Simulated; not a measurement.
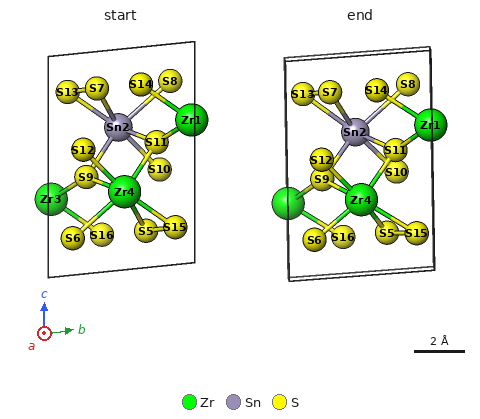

The structure of crystalline Zr3SnS12 (set up in Cm) before (left) and after (right) a relaxation, at one scale.

Style: ball-and-stick. Shown: the cell of the calculation, along the a axis.

Case: 1 of 4 Zr sites taken by Sn, cell and atoms relaxed.

Theory: DFT PBEsol, scalar-relativistic, plane waves, PAW. Settings: plane-wave cutoff 420 eV; k-point mesh 6 × 6 × 4; occupations gaussian; smearing width 0.1 eV; no spin polarisation; cell and atoms relaxed; force threshold 0.015 eV/Å; at most 60 steps.

Summarise the run.

The run was cut off at its time limit before the relaxation converged, so the last structure is only a point on the way. S12 moves most relative to the cell: 0.20 Å along −c. By element the largest moves are S 0.20 Å, Zr 0.18 Å, Sn 0.05 Å. The volume changes by −2.2 %, with a = b 6.319 → 6.259 Å (−0.9 %), c 9.065 → 8.988 Å (−0.8 %), α 81.9° → 84.7°, β 81.9° → 84.7°, γ 71.3° → 70.8°. Among the contacts that change: Zr3–S6 2.827 → 2.515 Å, Zr3–S5 2.827 → 2.516 Å, Zr1–S7 2.827 → 2.545 Å, Sn2–S11 2.655 → 2.801 Å. Among the angles between lasting bonds that change: Zr3–S15–S5 74.7° → 63.4°, Zr3–S16–S6 74.7° → 63.5°, Zr3–S6–Zr4 81.3° → 92.2°. The space group stays Cm (No. 8). After 1 geometry step the energy has fallen by 1.205 eV per cell of the calculation. The largest force component goes from 1.6 to 0.99 eV/Å. Pressure: −0.75 GPa at the start and 1.68 GPa at the end. The run took 5.1 min on 2 threads of Arm Neoverse V2 (shared host), peak memory 1.2 GiB.

Limits of the set-up: without a dispersion correction the spacing of layers or molecules that only dispersion holds together is unreliable.
